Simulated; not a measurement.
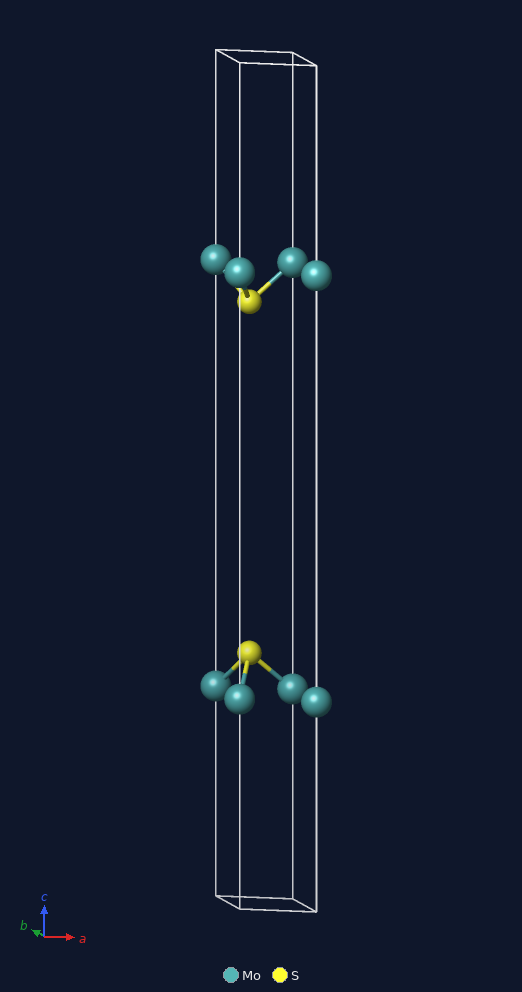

The crystal in a ball-and-stick representation, seen slightly off an axis. The wireframe shows the simulation cell.

What can be read from this drawing?

It has the composition MoS. With Z = 2, the cell contains 2 Mo, 2 S. Mo is coordinated by three S in a trigonal pyramidal arrangement. S is surrounded by three Mo in a trigonal pyramidal arrangement. Some metal-metal contacts may not be counted. The contacts within bonding distance build MoS layers parallel to (001).

The cell started as a structure based on an entry of the Materials Project, from which, or from its relaxed cell, a slab was cut. The atoms were relaxed in a fixed cell with the program, DFT PBEsol, scalar-relativistic, plane waves, PAW, but for two held in place.

Some atoms or directions were held in place while the rest relaxed, and force components of up to 1.1 eV/Å remain.

Timing: a run of the PBEsol relaxation behind this (4 atoms in its input) took 23 s (wall time) on 2 threads of Intel Xeon Platinum 8375C (Ice Lake), with a peak memory of 0.57 GiB. The host was shared with other jobs. The program was a development build.
